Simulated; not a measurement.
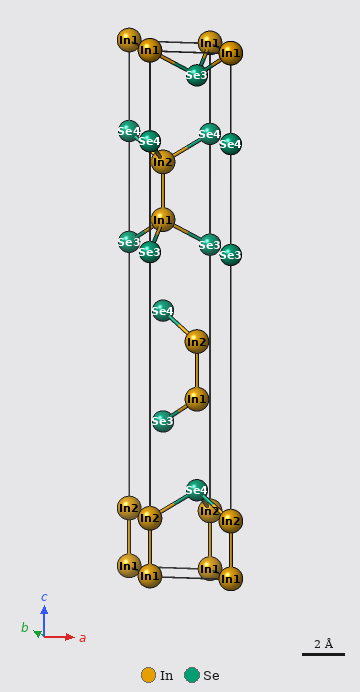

This is solid InSe (set up in R3m). The picture is a ball-and-stick view of the conventional cell (3 times the calculation's cell), seen slightly off an axis. Lengths and directions refer to the drawn axes.

All numbers below come from DFT PBEsol, scalar-relativistic, plane waves, PAW. Settings: plane-wave cutoff 420 eV; k-point mesh 12 × 12 × 12; occupations gaussian; no spin polarisation. Smearing widths differ between the runs.

Now this is done to it. Every indium atom is replaced by gallium, which gives GaSe. Cell and atoms are relaxed again (to zero pressure within 0.1 GPa, forces under 0.01 eV/Å).

Predict the response.

The volume per atom goes from 29.33 to 24.80 Å³. The volume changes by −15.4 %, with a = b 4.009 → 3.747 Å (−6.5 %), c 25.288 → 24.475 Å (−3.2 %). The space group stays R3m (No. 160).

The changed structure in the same view:

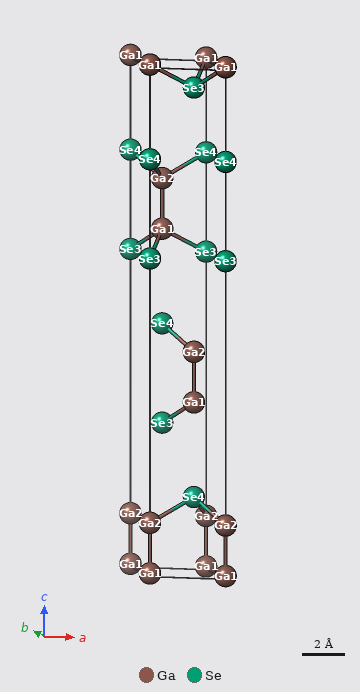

Cost: of two of the runs behind this (PBEsol cell relaxation; inputs of 4 atoms), the shorter took 3.9 min of wall time and the longer 9.3 min, on one thread of Arm Neoverse V2 or Intel Xeon 6975P-C (Granite Rapids). The hosts were shared, so the times are rough. The program was a development build.
